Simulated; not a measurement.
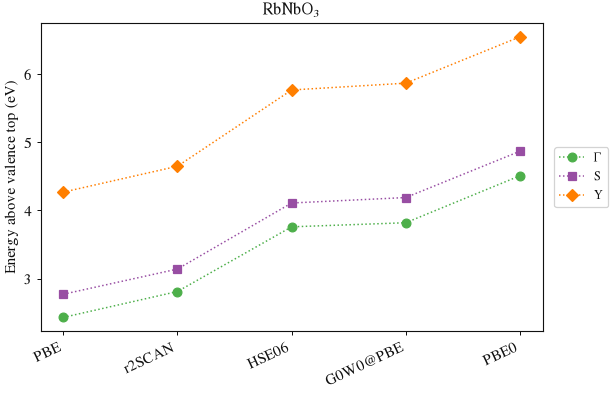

Lowest conduction level at each named k point, counted from the valence-band top at T, by several methods on one cell of RbNbO₃, space group Amm2 (No. 38), 5 atoms in the primitive cell, relaxed with r2SCAN; a = 3.98 Å, b = 4.16 Å, c = 4.16 Å, α = 89.59°, β = 90.00°, γ = 90.00°. All runs are without spin-orbit coupling and carry no moments. In reduced coordinates of the cell that was run, S is (0, 0, −0.5), Y is (0, −0.5, −0.5) and T is (−0.5, −0.5, −0.5). The cell is at 4 GPa in PBE.

Does G0W0@PBE shift these levels rigidly from PBE?

Answer. The shifts are +1.39 eV at Γ, +1.42 eV at S and +1.60 eV at Y, and at points that aren't plotted +1.60 eV (R) and +1.59 eV (T): over the named points that both runs hold, a spread of 0.21 eV on a mean of 1.52 eV, so one shift describes them only roughly.

How do the methods rank at Γ?

Answer. From low to high: PBE 2.43, r2SCAN 2.81, HSE06 3.76, G0W0@PBE 3.82, PBE0 4.51 eV. Too close to rank are HSE06 against G0W0@PBE.

Do the methods agree on which of these conduction levels is lowest?

Answer. Yes: all put it at Γ.

| method | program | Γ (eV) | S (eV) | Y (eV) |
| --- | --- | --- | --- | --- |
| PBE | unnamed code | 2.43 | 2.77 | 4.27 |
| r2SCAN | unnamed code | 2.81 | 3.14 | 4.65 |
| HSE06 | unnamed code | 3.76 | 4.11 | 5.77 |
| G0W0@PBE | unnamed code | 3.82 | 4.19 | 5.87 |
| PBE0 | unnamed code | 4.51 | 4.87 | 6.55 |

Settings. PBE: built-in PAW set, 6×6×6 k mesh, 420 eV cutoff, Fermi-Dirac smearing of 0.02 eV. r2SCAN: built-in PAW set, 6×6×6 k mesh, 500 eV cutoff, fixed occupations. HSE06: built-in PAW set, 4×4×4 k mesh, 420 eV cutoff, fixed occupations. G0W0@PBE: PBE, built-in PAW set, 4×4×4 k mesh, 420 eV cutoff, fixed occupations, G0W0 with empty bands 205, screening cutoff 120 eV and frequency treatment contour deformation. PBE0: built-in PAW set, 4×4×4 k mesh, 420 eV cutoff, fixed occupations.

These are five of the 7 methods that were run on this cell. r2SCAN, HSE06 and PBE0: the PAW data sets were made with another functional. LDA, GGA and most meta-GGA functionals understate gaps. G0W0@PBE: the k mesh is thin for GW. In reduced coordinates of the cell that was run, R is (−0.5, 0, −0.5) and T is (−0.5, −0.5, −0.5). The GW values are at finite bands, cutoffs and mesh, short of the basis limit.
